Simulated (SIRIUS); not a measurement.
Input

```
{
  "control": {
    "processing_unit": "cpu",
    "std_evp_solver_name": "lapack",
    "gen_evp_solver_name": "lapack",
    "verbosity": 2,
    "print_forces": true,
    "ortho_rf": true,
    "use_second_variation": true,
    "rmt_max": 3.0,
    "num_bands_to_print": 24,
    "save_wf": true
  },
  "parameters": {
    "electronic_structure_method": "full_potential_lapwlo",
    "xc_functionals": ["XC_GGA_X_PBE", "XC_GGA_C_PBE"],
    "core_relativity": "dirac",
    "valence_relativity": "zora",
    "num_fv_states": 63,
    "smearing": "fermi_dirac",
    "smearing_width": 0.0018374661,
    "pw_cutoff": 27,
    "gk_cutoff": 5.26,
    "lmax_apw": 12,
    "lmax_rho": 8,
    "lmax_pot": 8,
    "num_mag_dims": 0,
    "auto_rmt": 0,
    "ngridk": [5, 5, 5],
    "shiftk": [0, 0, 0],
    "num_dft_iter": 80,
    "energy_tol": 1e-07,
    "density_tol": 1e-05,
    "use_symmetry": true
  },
  "settings": {"tol_ne": 1e-10},
  "iterative_solver": {"type": "exact"},
  "mixer": {"type": "anderson", "beta": 0.5, "max_history": 8},
  "unit_cell": {
    "lattice_vectors": [[8.0502332909, 0.0, 0.0], [0.0, 8.0502332909, 0.0], [0.0, 0.0, 8.0502332909]],
    "atom_types": ["Cu", "O"],
    "atom_files": {"Cu": "Cu.json", "O": "O.json"},
    "atoms": {
      "Cu": [[0.75, 0.25, 0.75], [0.75, 0.75, 0.25], [0.25, 0.75, 0.75], [0.25, 0.25, 0.25]],
      "O": [[0.5, 0.5, 0.5], [0.0, 0.0, 0.0]]
    }
  }
}
```

Launched as:

```sh
OMP_NUM_THREADS=1 sirius.scf --input=sirius_start.json --output=start.json
OMP_NUM_THREADS=1 sirius.scf --input=sirius.json --output=output.json --task=1
OMP_NUM_THREADS=1 sirius.scf --input=sirius_bands.json --output=bands_out.json --task=2
```

Below, planes, directions and counts refer to the conventional cell (a = 4.26 Å, b = 4.26 Å, c = 4.26 Å, α = 90.00°, β = 90.00°, γ = 90.00°).

Space group Pn-3m.

These are results of Kohn-Sham DFT of a periodic cell, PBE, all-electron FP-LAPW in SIRIUS 7.12.0, not measurements.

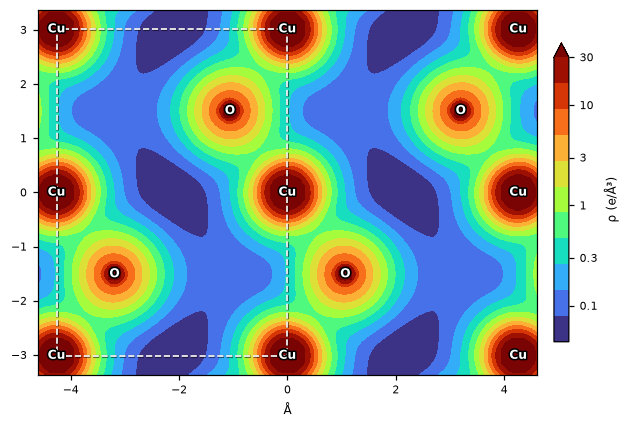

Cu2O. Total electron density on the (110) plane of the conventional cell.

Question: What does the map show?

Answer:
- The plane passes through Cu and O nuclei.
- Cu–O (1.84 Å): ρ at the midpoint is about 0.79 e/Å³.
- Between the atoms the lowest density in this plane is 0.04 e/Å³.

Question: Does the calculation make it a metal, or give it a gap?

Answer: It is gapped, with a Kohn–Sham gap of 0.54 eV on the k-point mesh (the band edges may lie off the mesh, which would make the gap smaller).

Time and hardware: the PBE band structure behind this (6 atoms in its input) took 21 min of wall time on one thread of Arm Neoverse V1. The host was shared with other jobs.
